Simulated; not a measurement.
**Single-point calculation of CO**

- system: CO (molecule in a box, 2 atoms in the cell)
- method: DFT PBE+D3(BJ), scalar-relativistic, plane waves, PAW, no spin polarisation

The structure derives from an entry of the Crystallography Open Database. It belongs to a series of runs on one base structure; here: the molecular layer at its places in the relaxed adsorbed structure. Figures and captions count atoms from 1; the log counts them from 0 in places.

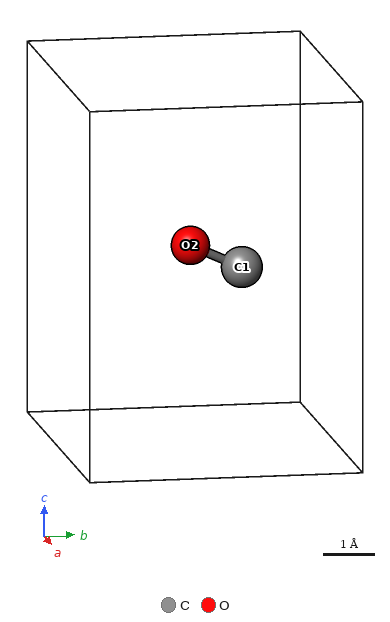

Figure 1. The structure as given in the input (ball-and-stick view of the cell of the calculation, with the vacuum cut short, seen slightly off an axis; atoms are numbered from 1 in the order of the input). An atom can appear more than once, as a periodic image. Near neighbours in the periodic cell (some may lie outside the picture): C has 1 O at 1.13 Å; O has 1 C at 1.13 Å.

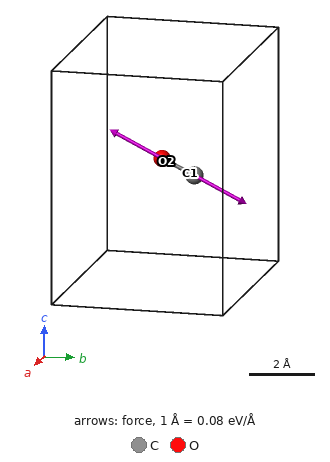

Figure 2. Forces on the atoms as pink arrows (ball-and-stick view of the cell of the calculation, with the vacuum cut short, seen slightly off an axis; atoms are numbered from 1 in the order of the input). The largest act on O2 (0.15 eV/Å); C1 (0.15 eV/Å). The geometry is not a stationary point of this energy.

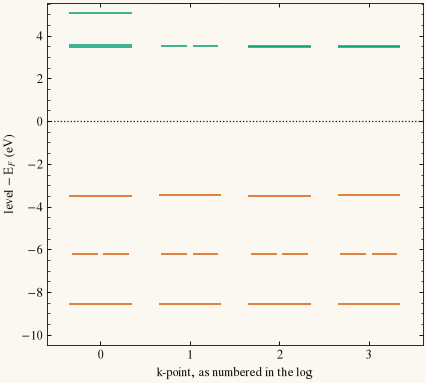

Figure 3. Kohn–Sham levels near the Fermi level (dotted) at the few k-points that the log prints; levels within 0.02 eV of each other stand side by side. Among these points the highest filled and lowest empty levels are 6.94 eV apart, which is the gap on the mesh.

The input that produced these results follows, with the program's output.

## Input file
```yaml
crystal:
  lattice:
    - [7.7347822766, 0.0, 0.0]
    - [0.0, 5.4693169988, 0.0]
    - [0.0, 0.0, 23.8010867075]
  atoms:
    - { symbol: C, position: [0.9998956719, 0.6716588722, 0.6670994951] }
    - { symbol: O, position: [0.9997492091, 0.4832788484, 0.6869898259] }
basis:
  ecutwfc: 420
kpoints:
  mp_grid: { grid: [2, 3, 1] }
hamiltonian:
  xc: pbe
  dispersion: d3bj
scf:
  occupations: { method: gaussian, width: 0.05 }
output:
  forces: true
  eigenvalues: true
  write_density: true
  volumetric_format: npy
efield:
  axis: 3
  dipole_correction: true
  ramp_width: 0.04
```

Launch command:
```bash
dft run input.yaml --threads 4 --pin off --max-ram 10240MiB --backend cpu --events-out ev --progress --plain --runs-dir out
```

## The program's output
```
Engine: dft, x86_64-unknown-linux-gnu
Pseudopotentials: kind: paw
Pseudopotential: C, paw, valence charge 4, recommended cutoff 420 eV (normal), C.paw
Pseudopotential: O, paw, valence charge 6, recommended cutoff 420 eV (normal), O.paw
Functional definition: PBE
  parameter kappa = 0.804
  parameter beta = 0.06672455060314922
  exchange = pbe_x(kappa = kappa, mu = beta*pi^2/3)
  correlation = pbe_c(beta = beta)
Crystal: 2 atoms, lattice volume = 1006.881 Å³
Basis set: ecut = 420 eV, 19637 PW (Γ), exchange–correlation on 108×80×320 points (8 copies of the dense FFT grid, shifted against one another)
Bands: 9, of which v1, the nominal top of the filled ones, is band 5 counted from 1 (4 counted from 0)
Symmetry: 1 space group operations
Space group: P1 (ITA 1), of the structure as read, at distance tolerance 1.0e-4 Å
k-points: 4 of 6 (time reversal used)
Non-local potential: C, projectors of the file, l = 0: 2, l = 1: 2, l = 2: 1
Non-local potential: O, projectors of the file, l = 0: 2, l = 1: 2, l = 2: 1
PAW form: soft (Blöchl's): semilocal exchange-correlation on the pseudo side does not see the compensation charge
PAW one-centre angular grid: C, 110 points (default); XC on 64 Gauss nodes
PAW one-centre angular grid: O, 110 points (default); XC on 64 Gauss nodes
Initial density: superposition of atomic densities (neutral atoms: chi_scale 0, normalization atom), corrected by the library's trained network
Initial wavefunctions: pseudopotential atomic-orbital guess
Functional: x = pbe(κ = 0.804, μ = 0.2195149727645171), c = pbe(β = 0.06672455060314922)
SCF iter   1: F=—  HF=-816.621633 eV  |F-HF|=—  |Δ(HF+E_count)|=         —  Δρ=1.51e-3  dr2=1.72e-2  ethr=1.77e-3  p=-0.007 e·Å  D=-1.30e-3 V/Å  ΔV_dip=0.03 eV  dr2_dipole=1.12e-4  V_vac-E_F(+/−)=5.48/5.45 eV  ⟨swp⟩=6.2  Hψ=280  notcnv=0
efield: sawtooth ramp at fractional position 0.1570 (placed from the atoms, in the widest stretch of the axis that holds none; the zero of the levels goes with the place), width 0.0400; the density the first Hamiltonian is built on has a dipole p = -0.007 e·Å; the dipole correction subtracts the counter field D = -1.30e-3 V/Å, which shifts the + side's vacuum level by +0.03 eV against the − side's; the planar-averaged density in the ramp window peaks in size at 1.8e-7 e/Å³
preconditioner: auto → Resta (q_TF=auto, 1.265 Å⁻¹)  ε∞=1.1  [insulator: Δε(μ)=6.927 eV  Ē_g=10.658 eV  σ=0.050 eV  W_gap=1.00  n_scr=32 (ndim 8)  ℏωp=3.3 eV  f_vac=0.911  D(μ)=0.00/eV (n_scr^D=0)  ε∞_Penn≈1.1  vacuum switching on, ρ_ref=8.2e-3 e/Å³]
SCF iter   2: F=—  HF=-816.626735 eV  |F-HF|=—  |Δ(HF+E_count)|=   5.10e-3  Δρ=1.24e-3  dr2=1.41e-2  ethr=1.72e-4  p=0.010 e·Å  D=1.83e-3 V/Å  ΔV_dip=-0.04 eV  dr2_dipole=2.63e-6  V_vac-E_F(+/−)=5.48/5.52 eV  ⟨swp⟩=3.0  Hψ=108  notcnv=0
SCF iter   3: F=—  HF=-816.624373 eV  |F-HF|=—  |Δ(HF+E_count)|=   2.36e-3  Δρ=3.32e-4  dr2=6.18e-4  ethr=1.41e-4  p=0.008 e·Å  D=1.36e-3 V/Å  ΔV_dip=-0.03 eV  dr2_dipole=1.03e-5  V_vac-E_F(+/−)=5.50/5.53 eV  ⟨swp⟩=3.0  Hψ=64  notcnv=0
SCF iter   4: F=—  HF=-816.625769 eV  |F-HF|=—  |Δ(HF+E_count)|=   1.40e-3  Δρ=6.27e-5  dr2=1.61e-5  ethr=6.18e-6  p=0.015 e·Å  D=2.68e-3 V/Å  ΔV_dip=-0.06 eV  dr2_dipole=3.40e-7  V_vac-E_F(+/−)=5.49/5.55 eV  ⟨swp⟩=3.2  Hψ=73  notcnv=0
SCF iter   5: F=—  HF=-816.625926 eV  |F-HF|=—  |Δ(HF+E_count)|=   1.57e-4  Δρ=1.31e-5  dr2=7.14e-7  ethr=1.61e-7  p=0.017 e·Å  D=2.97e-3 V/Å  ΔV_dip=-0.07 eV  dr2_dipole=8.70e-9  V_vac-E_F(+/−)=5.49/5.56 eV  ⟨swp⟩=3.5  Hψ=74  notcnv=0
SCF iter   6: F=-816.625940 eV  HF=-816.625940 eV  |F-HF|=1.64e-7  |Δ(HF+E_count)|=   1.47e-5  Δρ=1.92e-6  dr2=1.39e-8  ethr=1.00e-9  p=0.017 e·Å  D=3.02e-3 V/Å  ΔV_dip=-0.07 eV  dr2_dipole=1.46e-12  V_vac-E_F(+/−)=5.49/5.56 eV  ⟨swp⟩=13.5  Hψ=260  notcnv=0
SCF 1 converged in 6 iterations: F = -816.625940 eV  dr2 = 1.39e-8
  greatest PAW one-centre occupation: 0.896 electrons in one spin orbital (limit 2), on the O atom at site 1 (counted from 0), in its partial waves of l = 0
SCF converged after 6 iterations
Free energy (F): -816.625940 eV
Harris-Foulkes:  -816.625940 eV  (|F-HF|=1.64e-7)
Internal energy: -816.625940 eV  (E = F + TS)
E sigma→0 (E₀):  -816.625940 eV
Fermi energy:    -5.323735 eV
Dipole field:    D = 0.003020 V/Å  (p = 0.016805 e·Å, saw-weighted, corrected)
Work function:   Φ+ = 5.4853 eV   Φ− = 5.5572 eV
Levels:          The Fermi level and band energies are counted from a zero that moves with the ramp; work functions are not
--- Per-component energies (eV) ---
  E_band       = -149.649193
  E_kinetic    = 253.136107
  E_local      = -1876.541065  (includes V_loc(G=0)·N_el)
  E_nonlocal   = 77.870348
  E_hartree    = 792.291506
  E_xc         = -117.156873
  E_vxc        = -147.092435  (∫ρ·V_xc dr)
  E_paw        = -256.675434  (= ΣΔE_a)
  E_vpaw       = -41.605760  (= ΣTr[D̂ρ^β])
  E_aug_tail   = 0.002445  (compensation charges beyond the density's cutoff)
  E_efield     = 0.000025  (sawtooth field / dipole correction)
  E_vefield    = -0.001379  (∫n·V_field dr)
  E_ewald      = 310.462143
  E_disp       = -0.015144  (pairwise vdW)
  E_smearing   = -0.000000  (= −TS)
  E_closure    = -0.000000  (closes the sum)
  Σ components = -816.625940   (vs F -816.625940, Δ=0.00e0)
--- Forces (eV/Å), atoms counted from 1 ---
  atom   1  C      0.00014789     0.13390662    -0.06501285
  atom   2  O     -0.00016384    -0.13402979     0.06508607
  max |Σ_I F_I| component: 1.23e-4 eV/Å
--- Band table (eV) ---
  k-point 0: bands = ["-29.0111", "-13.8804", "-11.5618", "-11.5556", "-8.8361", "-1.8520", "-1.7829", "-0.2745", "0.2421"]
  k-point 1: bands = ["-29.0109", "-13.8928", "-11.5593", "-11.5588", "-8.7926", "-1.8307", "-1.8138", "0.1905", "0.7821"]
  k-point 2: bands = ["-29.0111", "-13.8804", "-11.5622", "-11.5556", "-8.8355", "-1.8479", "-1.8114", "0.3412", "0.3572"]
  k-point 3: bands = ["-29.0109", "-13.8928", "-11.5597", "-11.5588", "-8.7922", "-1.8554", "-1.8101", "0.7508", "0.8865"]
```

## Key numbers

| quantity | value |
| --- | --- |
| outcome | converged |
| electrons treated | 10 |
| free energy | −816.6259 eV |
| Fermi energy | −5.324 eV |
| gap on the k-point mesh | 6.94 eV |
| largest force (length of the vector) | 0.149 eV/Å |
| hardware | 4 threads of Intel Xeon (Sapphire Rapids), 32 GiB of memory available, shared host |
| wall time | 1.3 s (CPU time 4.2 s) |
| peak memory | 0.89 GiB |
